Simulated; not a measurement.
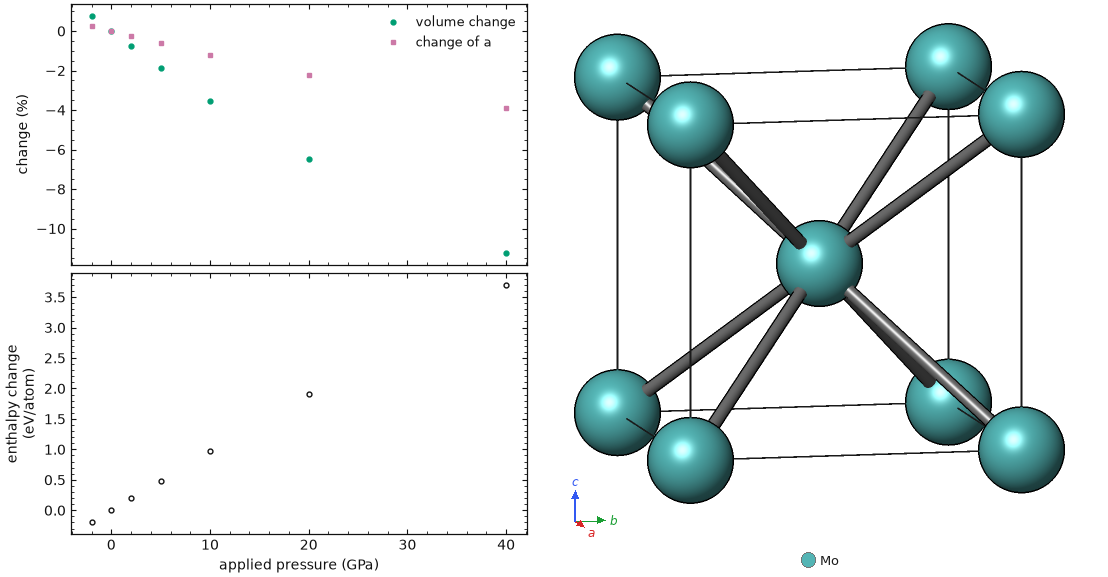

The figure shows the volume change, change of a and enthalpy change against applied pressure for Mo, space group Im-3m (No. 229). The conventional cell is drawn beside the plot.

Starting cell:
```
Mo
1.0
    -1.58030    1.58030    1.58030
     1.58030   -1.58030    1.58030
     1.58030    1.58030   -1.58030
Mo
1
Direct
  0.00000 0.00000 0.00000
```

Computed with an electronic-structure code: volume, enthalpy and cell of a crystal along a series of hydrostatic pressures at zero temperature, keeping its symmetry; changes are against the given cell; the k mesh follows the cell and the gap; plane waves with PAW datasets, Γ-centred k mesh; energies extrapolated to zero smearing. Level: PBE, no spin polarisation.

wave cutoff 420 eV; occupations Gaussian; k mesh at zero pressure 18×18×18; smearing width at zero pressure 0.1 eV.

The change of b equals the change of a; the change of c equals the change of a.

> What does the volume change do across the range?

It falls from 0.77 % at applied pressure −2 GPa to −11.24 % at 40 GPa.

> What does the change of a do across the range?

It falls from 0.26 % at applied pressure −2 GPa to −3.89 % at 40 GPa.

> What does the enthalpy change do across the range?

It rises from −0.20 eV/atom at applied pressure −2 GPa to 3.70 eV/atom at 40 GPa.

> Is there a gap?

No, the levels on the k mesh show a metal at every point.

Timing: 7 timed runs behind this needed 4.5 to 10 s of wall time each (median 7.7 s), on one thread of Arm Neoverse V2 or Intel Xeon 6975P-C (Granite Rapids). Of these: PBE cell relaxation, 4.7 s. Launch command: `dft run input.yaml --threads 1 --pin off --max-ram 2560MiB --backend cpu --events-out ev --progress --plain --runs-dir out`. The hosts were shared, and the program was a development build.
